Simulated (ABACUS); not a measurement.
# Electronic-structure run, with input and output: Hf (part 2 of 2)

The same run, continued: Hf (Im-3m, 1 atom in the cell); Kohn-Sham DFT of a periodic cell, PBE, SPMS ONCV 1.0 PBE, no spin polarisation (ABACUS 3.10.1); cutoff 816.34 eV, 8×8×8 k-mesh, fermi-dirac of 0.05 eV. The structure derives from an entry of the Crystallography Open Database.

Geometry of the input (Å; fractional positions):
```
1.8050  1.8050  1.8050
-1.8050  1.8050  1.8050
-1.8050  -1.8050  1.8050
Hf 0.0000  0.0000  0.0000
```

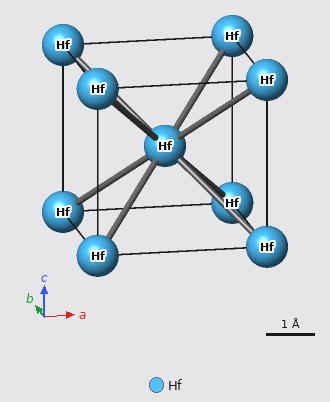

Fig. 1: The input geometry (ball-and-stick view of the cell 2 times as large as that of the calculation, set on its symmetry axes, seen slightly off an axis).

### What the program printed, continued
```
----------------------------------------------------------
 E_KohnSham     -112.9467001757      -1536.7186926868
 E_Harris       -113.6822636438      -1546.7265470945
 E_Fermi        0.9936185995         13.5188745925
----------------------------------------------------------

 PW ALGORITHM --------------- ION=   1  ELEC=   2--------------------------------

 Density error is 0.000544352771228
                          Error Threshold = 0.0001511442475
----------------------------------------------------------
     Energy           Rydberg                 eV
----------------------------------------------------------
 E_KohnSham     -112.9489704480      -1536.7495813261
 E_Harris       -112.9982639730      -1537.4202541412
 E_Fermi        0.9800852279         13.3347436248
----------------------------------------------------------

 PW ALGORITHM --------------- ION=   1  ELEC=   3--------------------------------

 Density error is 3.21709526517e-05
                          Error Threshold = 4.53627309356e-06
----------------------------------------------------------
     Energy           Rydberg                 eV
----------------------------------------------------------
 E_KohnSham     -112.9489926200      -1536.7498829924
 E_Harris       -112.9592868722      -1536.8899434784
 E_Fermi        0.9788870609         13.3184417268
----------------------------------------------------------

 PW ALGORITHM --------------- ION=   1  ELEC=   4--------------------------------

 Density error is 1.65394368552e-07
                          Error Threshold = 2.68091272097e-07
----------------------------------------------------------
     Energy           Rydberg                 eV
----------------------------------------------------------
 E_KohnSham     -112.9489941116      -1536.7499032866
 E_Harris       -112.9482105692      -1536.7392426452
 E_Fermi        0.9785878947         13.3143713621
----------------------------------------------------------

 PW ALGORITHM --------------- ION=   1  ELEC=   5--------------------------------

 Density error is 6.00251894459e-09
                          Error Threshold = 1.3782864046e-09
----------------------------------------------------------
     Energy           Rydberg                 eV
----------------------------------------------------------
 E_KohnSham     -112.9489941584      -1536.7499039227
 E_KS(sigma->0) -112.9483953855      -1536.7417571995
 E_Harris       -112.9493628925      -1536.7549208083
 E_band         -11.2007394894       -152.3938788692
 E_one_elec     -24.1238938922       -328.2224148809
 E_Hartree      15.6583742900        213.0431117610
 E_xc           -27.6636857062       -376.3837532852
 E_Ewald        -76.8185913043       -1045.1705540712
 E_entropy(-TS) -0.0011975458        -0.0162934464
 E_descf        0.0000000000         0.0000000000
 E_exx          0.0000000000         0.0000000000
 E_Fermi        0.9786259283         13.3148888359
----------------------------------------------------------

 charge density convergence is achieved
 final etot is -1536.7499039 eV
 EFERMI = 13.314888836 eV
The vacuum level is 13.175706904 eV

 STATE ENERGY(eV) AND OCCUPATIONS    NSPIN == 1
 1/29 kpoint (Cartesian) = 0.0000 0.0000 0.0000 (311 pws)
       1       -48.4042     0.00390625
       2       -16.6838     0.00390625
       3       -16.6838     0.00390625
       4       -16.6838     0.00390625
       5        6.42930     0.00390625
       6        14.7999    4.93545e-16
       7        14.7999    4.93545e-16
       8        14.7999    4.93545e-16
       9        17.4426    5.48560e-39
      10        17.4426    5.48560e-39
      11        26.2943        0.00000
      12        26.2943        0.00000
      13        26.2943        0.00000
      14        35.3310        0.00000
      15        35.3310        0.00000
      16        36.3371        0.00000

 2/29 kpoint (Cartesian) = 0.0000 0.12500 0.12500 (307 pws)
       1       -48.3964      0.0468750
       2       -16.7907      0.0468750
       3       -16.7178      0.0468750
       4       -16.6841      0.0468750
       5        6.96201      0.0468750
       6        14.4471    6.86875e-12
       7        14.6091    2.68956e-13
       8        15.3317    1.42392e-19
       9        17.0017    4.44577e-34
      10        17.4502    5.64563e-38
      11        26.7131        0.00000
      12        27.2601        0.00000
      13        27.5325        0.00000
      14        32.1110        0.00000
      15        32.7768        0.00000
      16        35.4812        0.00000

 3/29 kpoint (Cartesian) = 0.0000 0.25000 0.25000 (316 pws)
       1       -48.3774      0.0468750
       2       -17.0403      0.0468750
       3       -16.7989      0.0468750
       4       -16.6849      0.0468750
       5        8.33336      0.0468750
       6        13.7236    1.31995e-05
       7        13.8692    7.18160e-07
       8        16.8487    9.46747e-33
       9        16.9602    1.01988e-33
      10        17.5888    3.53024e-39
      11        26.2807        0.00000
      12        27.1193        0.00000
      13        29.7727        0.00000
      14        31.3776        0.00000
      15        32.2419        0.00000
      16        32.5470        0.00000

 4/29 kpoint (Cartesian) = 0.0000 0.37500 0.37500 (314 pws)
       1       -48.3584      0.0468750
       2       -17.2793      0.0468750
       3       -16.8785      0.0468750
       4       -16.6856      0.0468750
       5        9.69134      0.0468750
       6        13.1218      0.0459087
       7        13.6487    5.89684e-05
       8        17.2992    1.15882e-36
       9        17.9469    2.73861e-42
      10        19.0288    1.09854e-51
      11        24.1470        0.00000
      12        24.4189        0.00000
      13        28.8679        0.00000
      14        33.0771        0.00000
      15        33.2502        0.00000
      16        34.1863        0.00000

 5/29 kpoint (Cartesian) = 0.0000 0.50000 0.50000 (306 pws)
       1       -48.3504      0.0234375
       2       -17.3755      0.0234375
       3       -16.9110      0.0234375
       4       -16.6860      0.0234375
       5        10.0812      0.0234375
       6        12.8979      0.0234319
       7        14.1821    6.88095e-10
       8        17.2449    1.71359e-36
       9        18.2015    8.41724e-45
      10        20.4977    9.57531e-65
      11        22.8217    6.22961e-85
      12        23.5320        0.00000
      13        26.8267        0.00000
      14        32.1925        0.00000
      15        35.3158        0.00000
      16        35.3612        0.00000

 6/29 kpoint (Cartesian) = -0.12500 0.12500 0.25000 (306 pws)
       1       -48.3830      0.0937500
       2       -16.9621      0.0937500
       3       -16.7575      0.0937500
       4       -16.7092      0.0937500
       5        7.93371      0.0937500
       6        13.9893    1.30072e-07
       7        14.0016    1.01622e-07
       8        16.4261    8.88456e-29
       9        16.6174    1.93555e-30
      10        17.7333    3.92546e-40
      11        27.3231        0.00000
      12        27.4305        0.00000
      13        28.6155        0.00000
      14        30.5919        0.00000
      15        31.8998        0.00000
      16        33.9434        0.00000

[... levels at 23 further k points ...]

------------------------------------------------------------------------------------------
 TOTAL-FORCE (eV/Angstrom)
------------------------------------------------------------------------------------------
                       Hf1         0.0000000000         0.0000000000         0.0000000000
------------------------------------------------------------------------------------------

----------------------------------------------------------------
 TOTAL-STRESS (KBAR)
----------------------------------------------------------------
       -52.8835270183         0.0000000000         0.0000000000
         0.0000000000       -52.8835270183         0.0000000000
         0.0000000000         0.0000000000       -52.8835270183
----------------------------------------------------------------
 TOTAL-PRESSURE: -52.883527 KBAR

 --------------------------------------------
 !FINAL_ETOT_IS -1536.7499039227177491 eV
 --------------------------------------------
```

### Standard output
```
ABACUS v3.10.1

               Atomic-orbital Based Ab-initio Computation at UStc

%%%%%%%%%%%%%%%%%%%%%%%%%%%%%%%%%%%%%%%%%%%%%%%%%%%%%%%%%%%%%%%%%%%%%%%%%%%%%%%%%%%%%%%%%%%%%%%%%%%%%%%%%
 Warning: the number of valence electrons in pseudopotential > 4 for Hf: [Xe] 4f14 5d2 6s2
 Pseudopotentials with additional electrons can yield (more) accurate outcomes, but may be less efficient.
 If you're confident that your chosen pseudopotential is appropriate, you can safely ignore this warning.
%%%%%%%%%%%%%%%%%%%%%%%%%%%%%%%%%%%%%%%%%%%%%%%%%%%%%%%%%%%%%%%%%%%%%%%%%%%%%%%%%%%%%%%%%%%%%%%%%%%%%%%%%

 UNIFORM GRID DIM        : 30 * 30 * 30
 UNIFORM GRID DIM(BIG)   : 30 * 30 * 30
 ---------------------------------------------------------
 Self-consistent calculations for electrons
 ---------------------------------------------------------
 SPIN    KPOINTS         PROCESSORS  THREADS
 1       29              4           4
 ---------------------------------------------------------
 Use plane wave basis
 ---------------------------------------------------------
 ELEMENT NATOM       XC
 Hf      1
 ---------------------------------------------------------
 Initial plane wave basis and FFT box
 ---------------------------------------------------------
 -------------------------------------------
 SELF-CONSISTENT :
 -------------------------------------------
 START CHARGE      : atomic
 ITER       ETOT/eV          EDIFF/eV         DRHO
 DA1     -1.53671869e+03   0.00000000e+00   1.8137e-02
 DA2     -1.53674958e+03  -3.08886393e-02   5.4435e-04
 DA3     -1.53674988e+03  -3.01666289e-04   3.2171e-05
 DA4     -1.53674990e+03  -2.02941809e-05   1.6539e-07
 DA5     -1.53674990e+03  -6.36108379e-07   6.0025e-09
----------------------------------------------------------------
 TOTAL-STRESS (KBAR)
----------------------------------------------------------------
       -52.8835270183         0.0000000000         0.0000000000
         0.0000000000       -52.8835270183         0.0000000000
         0.0000000000         0.0000000000       -52.8835270183
----------------------------------------------------------------
 TOTAL-PRESSURE: -52.883527 KBAR
```

### Key numbers

```json
{"quantity": "outcome", "value": "converged"}
{"quantity": "space group (tolerance 0.01 Å)", "value": "Im-3m (229)"}
{"quantity": "electrons treated", "value": "12"}
{"quantity": "free energy", "value": "−1536.7499 eV"}
{"quantity": "Fermi energy of the self-consistent step", "value": "13.315 eV"}
{"quantity": "gap on the k-point mesh", "value": "none (metallic)"}
{"quantity": "pressure", "value": "−5.29 GPa"}
{"quantity": "largest force (length of the vector)", "value": "under 0.001 eV/Å"}
```

Spin–orbit coupling is left out, which matters for Hf. The cell is under a tension of 5.3 GPa at this level, so it is not at its volume of zero pressure.

Hardware used: 4 MPI ranks of Intel Xeon 6975P-C (Granite Rapids). The host was shared with other jobs.
